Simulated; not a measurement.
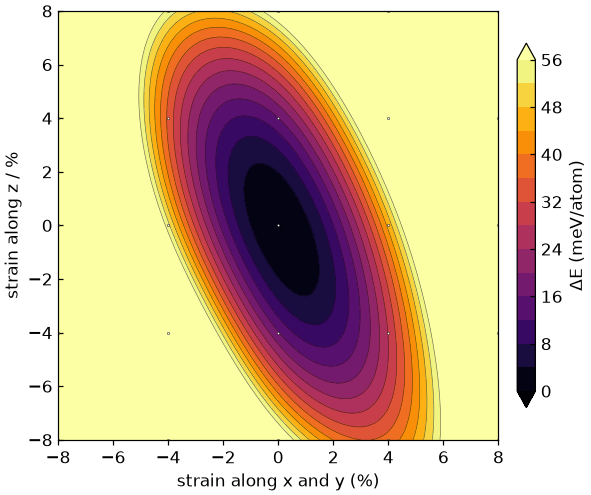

Al₃GaN₄ (P-43m, No. 215; 8 atoms in the cell). 
- The cell is strained homogeneously, by one strain along x and y and another along z, with fractional coordinates fixed (x, y and z along the cube axes).
- Coordinates scanned: (1) strain along x and y; (2) strain along z.
- Grid: 5 × 5 points.
- Points are written as (first, second).
- Energies: meV/atom, counted from the lowest grid point.
- Theory: DFT r2SCAN, scalar-relativistic, plane waves, PAW. Settings: cutoff 500 eV, k-mesh 6×6×6, gaussian smearing 0.05 eV, no spin polarisation.

The picture shows filled contours, dots at the grid points, one colour for all values above the top of the scale. Between grid points the surface is interpolated.

**Estimate the clamped-ion elastic constants that this map fixes.**

With the cell volume of 85.3 Å³, the curvatures of the interpolated surface at its minimum give C₁₁ + C₂₂ + 2C₁₂ ≈ 920 GPa, C₃₃ ≈ 300 GPa and C₁₃ + C₂₃ ≈ 320 GPa (clamped ions, Cartesian axes of the cell). A stretch of 1 % along z with free sides (kept equal in x and y) would change the in-plane lengths by about −0.35 %.
